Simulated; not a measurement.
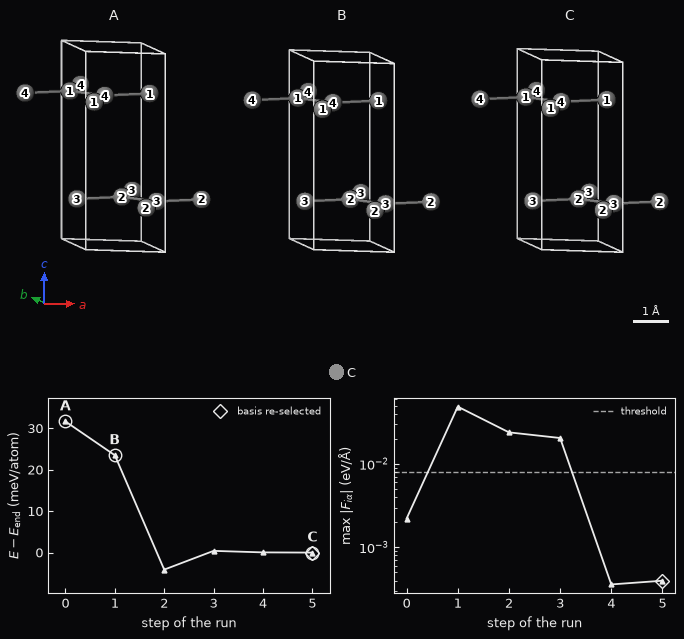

Frames of a relaxation of crystalline C (set up in Cmme), marked on the history of the run. The picture is a ball-and-stick view of the cell of the calculation, seen slightly off an axis.

Case: relaxed at 25 GPa.

All numbers below come from DFT r2SCAN, scalar-relativistic, plane waves, PAW. Settings: plane-wave cutoff 500 eV; k-point mesh 20 × 20 × 8; occupations gaussian; smearing width 0.1 eV; target pressure 25 GPa; no spin polarisation; cell and atoms relaxed; force threshold 0.008 eV/Å; at most 50 steps.

> What happens along the run?

No atom moves by more than 0.005 Å relative to the cell. The volume changes by −0.5 %, with a = b 2.369 → 2.414 Å (+1.9 %), c 5.819 → 5.571 Å (−4.3 %). Some distances before and after: C1–C4 1.369 → 1.396 Å. The space group stays Fmmm (No. 69). After 4 accepted moves (5 points after the start) the energy has fallen by 31.7 meV per atom. With the target pressure of 25 GPa, the enthalpy E + pV changes by −37.6 meV per atom. The largest force component goes from 0.0022 to 0.0004 eV/Å. Pressure: 45.10 GPa at the start and 25.00 GPa at the end. At 1 point the geometry stayed and the basis and grid were re-selected for the new cell (energy shift of less than 0.05 meV per atom at most each time). Energy changes below include the shifts from bases selected anew. From step 0 to 1: volume −2.4 %, energy −8.2 meV per atom. From step 1 to 5: volume +1.9 %, energy −23.5 meV per atom.

| step | E − E(0), meV/atom | largest force component, eV/Å | pressure, GPa | volume, Å³/atom | note |
| --- | --- | --- | --- | --- | --- |
| 0 | 0.00 | 0.0022 | 45.10 | 7.077 |  |
| 1 | -8.16 | 0.0487 | 33.04 | 6.910 |  |
| 2 | -35.77 | 0.0239 | 24.60 | 7.067 |  |
| 3 | -31.24 | 0.0205 | 24.94 | 7.037 |  |
| 4 | -31.61 | 0.0004 | 25.00 | 7.040 |  |
| 5 | -31.66 | 0.0004 | 25.00 | 7.040 | same geometry, new basis |

Limits of the set-up: without a dispersion correction the spacing of layers or molecules that only dispersion holds together is unreliable.

Cost: the run behind this (4 atoms in its input) took 1.9 min of wall time on one thread of Arm Neoverse V2, with a peak memory of 0.56 GiB. Command: `dft run input.yaml --threads 1 --pin off --max-ram 2560MiB --backend cpu --events-out ev --progress --plain --runs-dir out`. The host was shared with other jobs. The program was a development build.
